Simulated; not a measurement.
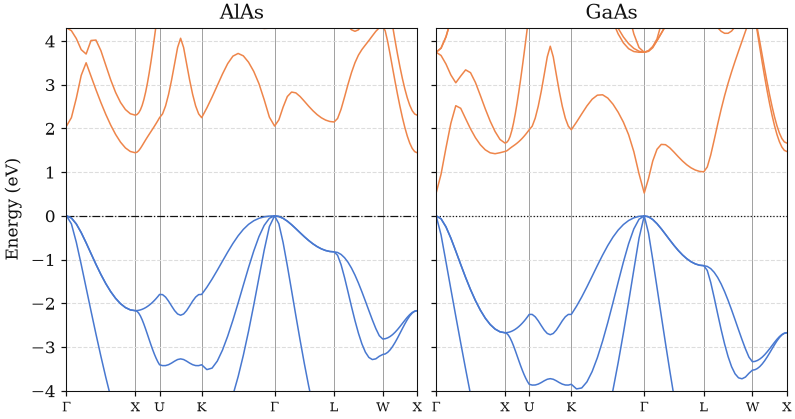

Band structures of two compounds with space group F-43m and 2 atoms in the cell that differ in one element, each in its own cell. Zero is the valence-band top, or the Fermi level for a metal. Level of theory: DFT, PBE, all-electron LAPW, scalar-relativistic, no spin polarisation.

**What does putting Ga in place of Al do to the gap?**

Gaps along the path: AlAs 1.44 eV (indirect), at 22.7 Å³ per atom; GaAs 0.52 eV (direct), at 22.6 Å³ per atom. Going from Al to the heavier Ga narrows the gap by 0.92 eV.

Run times: of two timed runs behind this, the shorter needed 14 s of wall time and the longer 40 s, on one thread of Intel Xeon 6975P-C (Granite Rapids). Shared hosts; development build.
